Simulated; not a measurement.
System: SiGe.

```cif
data_structure
_symmetry_space_group_name_H-M 'P 1'
_symmetry_Int_Tables_number 1
_cell_length_a 3.9057
_cell_length_b 3.9048
_cell_length_c 12.8996
_cell_angle_alpha 89.985
_cell_angle_beta 90.004
_cell_angle_gamma 119.951
_cell_volume 170.46
loop_
_atom_site_label
_atom_site_type_symbol
_atom_site_fract_x
_atom_site_fract_y
_atom_site_fract_z
_atom_site_occupancy
Si1 Si 0.66718 0.33333 0.43729 1
Si2 Si 0.66610 0.33309 0.93729 1
Si3 Si 0.33309 0.66676 0.18729 1
Si4 Si 0.33365 0.66688 0.68729 1
Ge1 Ge 0.66660 0.33334 0.25021 1
Ge2 Ge 0.66707 0.33345 0.75020 1
Ge3 Ge 0.33260 0.66645 0.00021 1
Ge4 Ge 0.33373 0.66670 0.50021 1
```

Space group P6₃mc; a cell that goes back to a database of computed crystals (as listed there, or changed since), not necessarily the ambient phase.

Computed with DFT r2SCAN, scalar-relativistic, plane waves, PAW.

What can the converged valence pseudo-density and electron localisation function tell about the bonding?

Si–Ge (2.40 Å): ρ is about 0.56 e/Å³ halfway; the ELF peaks at about 0.95 between the atoms; a shared electron pair.

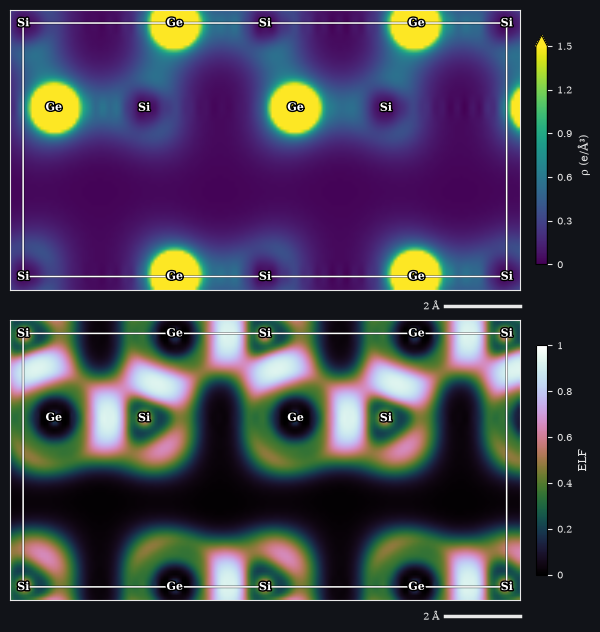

Computed valence pseudo-density and electron localisation function on the (110) plane of the calculation cell, in this order. 

The density is the valence pseudo-density of a PAW calculation; it isn't the true density close to the nuclei.

Cost: the r2SCAN cell relaxation behind this (8 atoms in its input) took 9.9 min of wall time on one thread of AMD EPYC (Zen 3), with a peak memory of 0.86 GiB. Command: `dft run input.yaml --threads 1 --pin off --max-ram 2560MiB --backend cpu --events-out ev --progress --plain --runs-dir out`. The host was shared, and the program was a development build.
